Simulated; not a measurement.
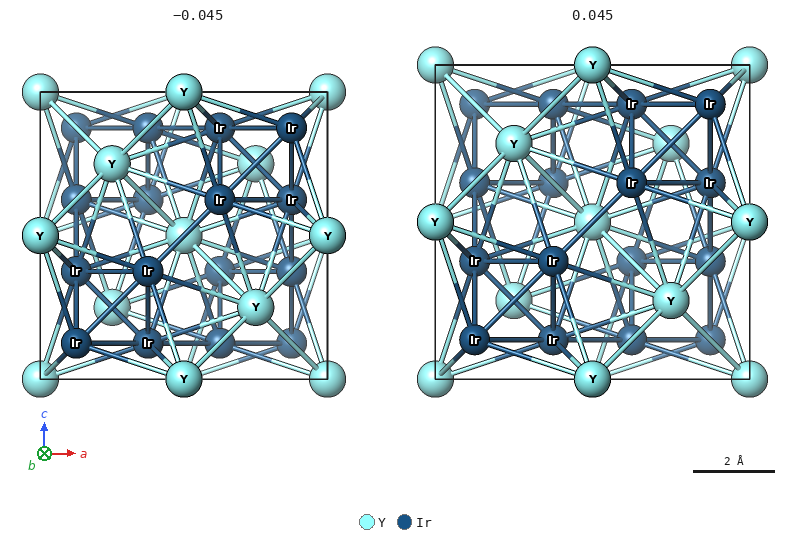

Crystalline YIr2 (set up in Fd-3m), under equal strain along all axes (cell held, atoms fixed by symmetry), with energies (extrapolated to zero smearing) counted from the relaxed crystal, which is the row at zero. The picture shows the first and the last member. A ball-and-stick model of the conventional cell (4 times the calculation's cell), seen along the b axis. Lengths and directions refer to the drawn axes.

Computed with an electronic-structure code: DFT PBEsol, scalar-relativistic, plane waves, PAW. Settings: plane-wave cutoff 420 eV; k-point mesh 8 × 8 × 8; occupations gaussian; smearing width 0.1 eV; no spin polarisation.

```json
{"strain": "−0.045", "energy (meV/atom)": "255.88", "a (Å)": "7.156"}
{"strain": "−0.03", "energy (meV/atom)": "107.55", "a (Å)": "7.268"}
{"strain": "−0.015", "energy (meV/atom)": "25.44", "a (Å)": "7.381"}
{"strain": "0.0", "energy (meV/atom)": "0.00", "a (Å)": "7.493"}
{"strain": "0.015", "energy (meV/atom)": "?", "a (Å)": "?"}
{"strain": "0.03", "energy (meV/atom)": "86.53", "a (Å)": "7.718"}
{"strain": "0.045", "energy (meV/atom)": "184.67", "a (Å)": "7.830"}
```

Question: Estimate the missing row from the others, and compare with the calculation.

Answer: A parabola through three neighbouring rows (−0.015, 0.0, 0.03) gives, with Lagrange weights, (−0.3333)(25.44) + (1.0000)(0.00) + (0.3333)(86.53) = 20.36 meV/atom. The calculation gives 22.82 meV/atom (a = 7.606 Å). The estimate is 2.46 meV/atom too low. From the first member to the last: Y–Y 3.099 → 3.391 Å, Ir–Y 2.967 → 3.246 Å, Ir–Ir 2.530 → 2.768 Å.

The whole series:

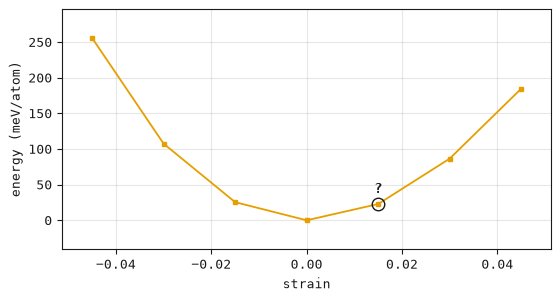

Whether another phase lies lower wasn't checked.

Timing: 7 of the runs behind this (PBEsol single point; inputs of 6 atoms) took 3.3 to 4.2 s of wall time each (median 3.7 s), on one thread of Intel Xeon 6975P-C (Granite Rapids). Launch command: `dft run input.yaml --threads 1 --pin off --max-ram 2560MiB --backend cpu --events-out ev --progress --plain --runs-dir out`. The hosts were shared, and the program was a development build.
